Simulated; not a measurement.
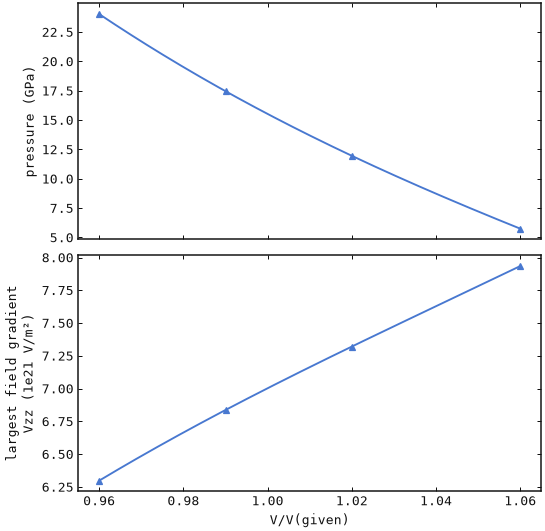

Caption: Pressure and largest field gradient Vzz against V/V(given) for TaF₃, space group Pm-3m (No. 221).

V(given) is 14.84 Å³/atom.

The pressure falls from 24.0 GPa at V/V(given) 0.96 to 5.8 GPa at 1.06. The largest field gradient Vzz rises from 6.298 1e21 V/m² at V/V(given) 0.96 to 7.935 1e21 V/m² at 1.06.

Computed with an electronic-structure code: periodic Kohn-Sham DFT of a crystal at fixed atoms, scaled to the stated factor times the given cell; pressure positive in compression. Level: LDA.

method all-electron PAW; relativity scalar; k mesh 7×7×7; occupations Fermi–Dirac; smearing width 0.03 eV; nucleus Gaussian.

Cell as given: a = 3.901 Å, b = 3.901 Å, c = 3.901 Å, α = 90.00°, β = 90.00°, γ = 90.00°; 4 atoms.

Keep in mind: field gradient without spin-orbit coupling on heavy atoms; no gap: field gradients move with the k mesh; no spin-orbit coupling on heavy atoms; the volumes run don't bracket the minimum of the energy, so any equilibrium value is extrapolated.

Run times: 4 timed runs behind this (inputs of 4 atoms) needed 12 to 13 s of wall time each, on one thread of Arm Neoverse V2. Launch command: `dft run input.yaml --threads 1 --pin off --max-ram 4096MiB --backend cpu --events-out ev --progress --plain --runs-dir out`. The hosts were shared, and the program was a development build.
